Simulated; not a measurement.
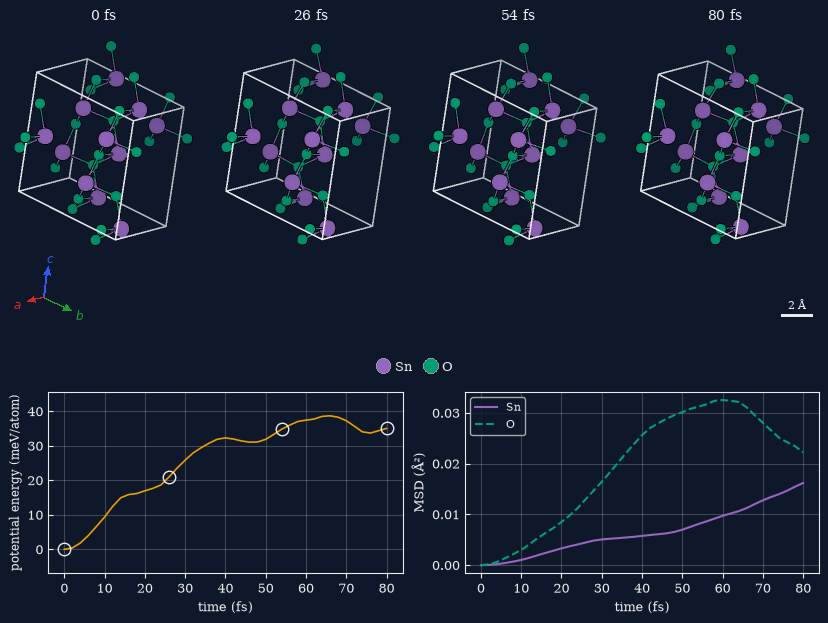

First-principles dynamics of a 16-atom cell of SnO (set up in Pmn2_1), 80 fs long. Frames and the history of the run. The picture is a ball-and-stick view of the simulation cell, seen slightly off an axis. Bonds to atoms that aren't drawn are left out.

Level of theory: DFT PBE+D3(BJ), scalar-relativistic, plane waves, PAW. Run with plane-wave cutoff 420 eV; k-point mesh 2 × 2 × 2; Fermi-Dirac smearing 0.0388 eV; volume 1.01 times that of the reference cell; Langevin thermostat and barostat (NPT); set temperature 450 K; time step 2 fs; friction 0.05 per fs; target pressure 2 GPa.

Q: What do the frames and curves show?

A: The mean temperature in the second half is 421 K (standard deviation 66 K). The potential energy in the second half lies on average 34.9 meV per atom above the first frame. The mean pressure there is 1.5 GPa. The volume ends −5.4 % from the start. In the second half of the run the atoms are, in the root-mean-square, this far from where they began (common drift taken out): O 0.17 Å, Sn 0.10 Å. The run lasts only 80 fs, too short to tell vibration from diffusion.

The PBE+D3(BJ) dynamics run behind this (16 atoms in its input) took 3 min (wall time) on 4 threads of Arm Neoverse V1. Command: `dft run input.yaml --threads 4 --pin off --max-ram 5120MiB --backend cpu --events-out ev --progress --plain --runs-dir out`. The host was shared, so the time is rough. The program was a development build.
